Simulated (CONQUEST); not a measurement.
ZrGeS: single-point calculation

- system: ZrGeS (P4/nmm, 6 atoms in the cell)
- method: Kohn-Sham DFT of a periodic cell, PBE, PseudoDojo NC PBE, no spin polarisation (CONQUEST 1.3)

The structure derives from an entry of the Crystallography Open Database.

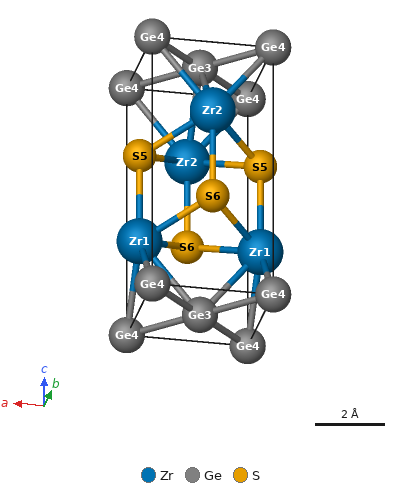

Figure 1. The input geometry (ball-and-stick view of the cell of the calculation, seen at an oblique angle; atoms are numbered from 1 in the order of the input). Near neighbours in the crystal (not all of them lie inside the picture): Zr has 4 Ge at 2.86 Å and 5 S at 2.69 to 2.77 Å; Ge has 4 Ge at 2.56 Å and 4 Zr at 2.86 Å; S has 5 Zr at 2.69 to 2.77 Å.

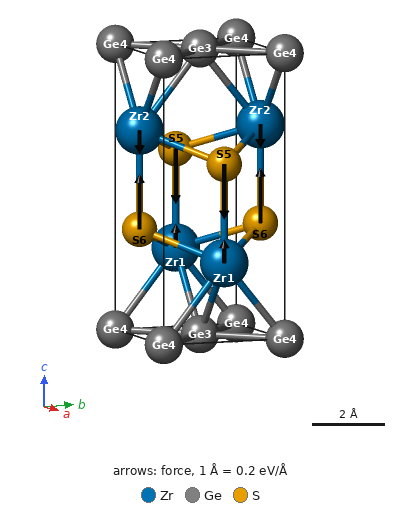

Figure 2. Forces on the atoms as black arrows (ball-and-stick view of the cell of the calculation, seen slightly off an axis; atoms are numbered from 1 in the order of the input). The largest act on S5, S6 (0.31 eV/Å); Zr1, Zr2 (0.13 eV/Å). The geometry is not a stationary point of this energy.

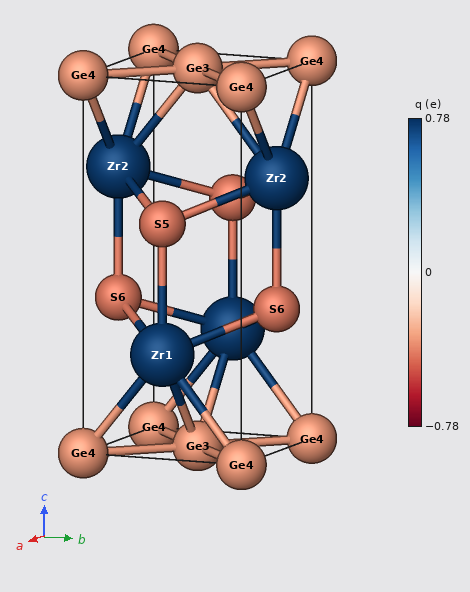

Figure 3. Mulliken charges, as the colour of each atom (ball-and-stick view of the cell of the calculation, seen slightly off an axis; atoms are numbered from 1 in the order of the input). By element: Zr +0.74, Ge −0.34 and S −0.40 e.

The input and output of the run follow.

## Input
```
IO.Title ZrGeS
IO.Coordinates coords.dat
IO.FractionalAtomicCoords T
IO.Iprint 2
IO.Iprint_init 1
General.NumberOfSpecies 3
General.PseudopotentialType hamann
AtomMove.TypeOfRun static
AtomMove.FullStress T
Grid.GridCutoff 120
DM.SolutionMethod diagon
Diag.MPMesh T
Diag.GammaCentred T
Diag.MPMeshX 9
Diag.MPMeshY 9
Diag.MPMeshZ 4
Diag.kT 0.00183747
minE.SCTolerance 1e-6
SC.MaxIters 100
IO.AtomChargeOutput T
%block ChemicalSpeciesLabel
1 91.220 Zr
2 72.610 Ge
3 32.070 S
%endblock
```

Command:
```bash
OMP_NUM_THREADS=1 Conquest
```

## Log
```
Simulation cell dimensions:     6.8521 a0 x     6.8521 a0 x    15.1537 a0

      Atomic coordinates (a0)
         Atom         X         Y         Z  Species
            1    0.0000    3.4261    4.1824        1
            2    3.4261    0.0000   10.9713        1
            3    3.4261    3.4261    0.0000        2
            4    0.0000    0.0000    0.0000        2
            5    0.0000    3.4261    9.4256        3
            6    3.4261    0.0000    5.7281        3

         Monkhorst-Pack mesh:   9 x   9 x   4 gamma-centred
        This calculation includes non-local pseudopotentials,
         with a maximum core radius of      8.21534024

    Job title: ZrGeS
    Job to be run: static calculation

    Ground state search:
      Support functions represented with PAO basis
      1:1 PAO to SF mapping
      Non-spin-polarised electrons
      Solving for the K matrix using diagonalisation
      Using Fermi-Dirac smearing

    Integration grid size:     36 x   36 x   80

    Integration grid spacing:  0.190 a0 x 0.190 a0 x 0.189 a0

    Number of species:  3
    --------------------------------------------------------
    |   #  mass (au)  Charge (e)  SF Rad (a0)  NSF  Label  |
    --------------------------------------------------------
    |   1     91.220      12.000        8.565   13  Zr     |
    |   2     72.610      14.000        7.423   14  Ge     |
    |   3     32.070       6.000        6.281    9  S      |
    --------------------------------------------------------
          SCF tolerance:                 0.00000100
          SCF iterations:               100

    The functional used will be GGA PBE96

           radial cut-off to be used is taken to be max PAO cut-off radius for this species:    8.215340

           greatest ang. mom. for making density from PAOs:  2

           radial cut-off to be used is taken to be max PAO cut-off radius for this species:    7.094792

           greatest ang. mom. for making density from PAOs:  2

           radial cut-off to be used is taken to be max PAO cut-off radius for this species:    6.083497

           greatest ang. mom. for making density from PAOs:  2
    Minimum blocs/proc is     1620. Maximum blocs/proc is     1620
    set_atom_dens: In set_atomic_density, electrons :      64.000000000000
 matrix_size & matrix_size_padH =           72          72

    Screened ion int: energy:    -229.357266951147 Ha

    new_SC_potl: Starting.  Tolerance:  0.10000E-05

    PulayMixSC: Starting Pulay mixing, A_up =  0.500 A_dn =  0.500
    PulayMixSC: Spin non-polarised calculation.
          Harris-Foulkes Energy            :      -302.138863821019754 Ha
          GroundState Energy (E-(1/2)TS)   :      -302.138959687360284 Ha
          Free Energy (E-TS)               :      -302.139055553700871 Ha
          DFT Total Energy                 :      -302.085763976587486 Ha
          Total number of electrons        :        63.999999999998089
    PulayMixSC: Pulay iteration     1 residual:              0.16418E-02
          Harris-Foulkes Energy            :      -302.122867005266130 Ha
          GroundState Energy (E-(1/2)TS)   :      -302.123017031323343 Ha
          Free Energy (E-TS)               :      -302.123167057380613 Ha
          DFT Total Energy                 :      -302.094325770511091 Ha
          Total number of electrons        :        64.000022021753125
    PulayMixSC: Pulay iteration     2 residual:              0.87412E-03
          Harris-Foulkes Energy            :      -302.120113519454776 Ha
          GroundState Energy (E-(1/2)TS)   :      -302.120197288279087 Ha
          Free Energy (E-TS)               :      -302.120281057103455 Ha
          DFT Total Energy                 :      -302.095653567110276 Ha
          Total number of electrons        :        64.000031599225466
    PulayMixSC: Pulay iteration     3 residual:              0.53780E-03
          Harris-Foulkes Energy            :      -302.121662321290501 Ha
          GroundState Energy (E-(1/2)TS)   :      -302.121826753000846 Ha
          Free Energy (E-TS)               :      -302.121991184711192 Ha
          DFT Total Energy                 :      -302.083396843336573 Ha
          Total number of electrons        :        64.000040619782098
    PulayMixSC: Pulay iteration     4 residual:              0.48963E-03
          Harris-Foulkes Energy            :      -302.115439241044328 Ha
          GroundState Energy (E-(1/2)TS)   :      -302.115562231745116 Ha
          Free Energy (E-TS)               :      -302.115685222445904 Ha
          DFT Total Energy                 :      -302.115393996150885 Ha
          Total number of electrons        :        64.000043949022427
    PulayMixSC: Pulay iteration     5 residual:              0.50899E-04
          Harris-Foulkes Energy            :      -302.115429201780614 Ha
          GroundState Energy (E-(1/2)TS)   :      -302.115553136232222 Ha
          Free Energy (E-TS)               :      -302.115677070683830 Ha
          DFT Total Energy                 :      -302.115424399420533 Ha
          Total number of electrons        :        64.000044876360889
    PulayMixSC: Pulay iteration     6 residual:              0.14826E-04
          Harris-Foulkes Energy            :      -302.115428968605670 Ha
          GroundState Energy (E-(1/2)TS)   :      -302.115552674263540 Ha
          Free Energy (E-TS)               :      -302.115676379921410 Ha
          DFT Total Energy                 :      -302.115428632057842 Ha
          Total number of electrons        :        64.000045998658933
    PulayMixSC: Pulay iteration     7 residual:              0.22394E-05
          Harris-Foulkes Energy            :      -302.115428720381999 Ha
          GroundState Energy (E-(1/2)TS)   :      -302.115552280474617 Ha
          Free Energy (E-TS)               :      -302.115675840567235 Ha
          DFT Total Energy                 :      -302.115428718957332 Ha
          Total number of electrons        :        64.000046675878878
    PulayMixSC: Pulay iteration     8 residual:              0.36840E-06
    PulayMixSC: Reached SCF tolerance of  0.36840E-06 after      8 iterations
      | Number of electrons      =        64.000047
      |* band energy as 2Tr[K.H] =       -56.030552133740173 Ha
      |  screened ion-ion energy =      -229.357266951146698 Ha
      |  Ha correction           =         1.448518277217719 Ha
      |  XC correction           =       -18.176130532091928 Ha
      | GS Energy as E-(1/2)TS   =      -302.115552280474617 Ha
      | Free Energy as E-TS      =      -302.115675840567235 Ha
      |* Harris-Foulkes energy   =      -302.115428720381999 Ha
      |* DFT total energy        =      -302.115428718957332 Ha
      |  estimated accuracy      =        -0.000000001424667 Ha

    force: Forces on atoms (Ha/a0)
    force:  Atom   X              Y              Z
    force:     1  -0.0000000000  -0.0000000000   0.0026138100
    force:     2  -0.0000000000  -0.0000000000  -0.0026138100
    force:     3  -0.0000000000   0.0000000000  -0.0000000000
    force:     4   0.0000000000  -0.0000000000  -0.0000000000
    force:     5   0.0000000000   0.0000000000  -0.0060572032
    force:     6   0.0000000000   0.0000000000   0.0060572032

    force: Maximum force :        0.00605720(Ha/a0) on atom         6 in z direction
    force: Force Residual:        0.00380884 Ha/a0
    force: Total stress:         -6.91992469     0.00000000     0.00000000 GPa
                             0.00000000    -6.91992469     0.00000000
                             0.00000000     0.00000000    -5.57175176
    force: Average pressure:      6.47053371 GPa

    force: Finished force
    get_E_and_F: Change in energy during last step of electronic optimisation:  0.24822E-06

    BIBLIOGRAPHY: Please consider citing the following references in the conquest.bib file

    CONQUEST:         Bowler2002pt, Miyazaki2004, Nakata2020
    Basis:            Bowler2019
    DM:               Bowler:2006xr
    Pseudopotentials: Hamann2013, Bowler2019
    XC functional:    Perdew1996
```

## File coords.dat
```
    6.8521469279     0.0000000000     0.0000000000
    0.0000000000     6.8521469279     0.0000000000
    0.0000000000     0.0000000000    15.1537137934
6
  0.0000000000   0.5000000000   0.2760000000 1 T T T
  0.5000000000   0.0000000000   0.7240000000 1 T T T
  0.5000000000   0.5000000000   0.0000000000 2 T T T
  0.0000000000   0.0000000000   0.0000000000 2 T T T
  0.0000000000   0.5000000000   0.6220000000 3 T T T
  0.5000000000   0.0000000000   0.3780000000 3 T T T
```

## Summary

- outcome: converged
- space group (tolerance 0.01 Å): P4/nmm (129)
- electrons treated: 64
- free energy: −8220.9863 eV
- Fermi energy: −5.067 eV
- gap on the k-point mesh: none (metallic)
- pressure: 6.47 GPa
- largest force (length of the vector): 0.311 eV/Å
- hardware: 1 thread of Intel Xeon (Sapphire Rapids), 32 GiB of memory available, shared host
- wall time: 1.7 min
- peak memory: 0.8 GiB

## Notes

Points of doubt noted for this run: small atomic basis. The cell is under a pressure of 6.5 GPa at this level, so it is not at its volume of zero pressure.
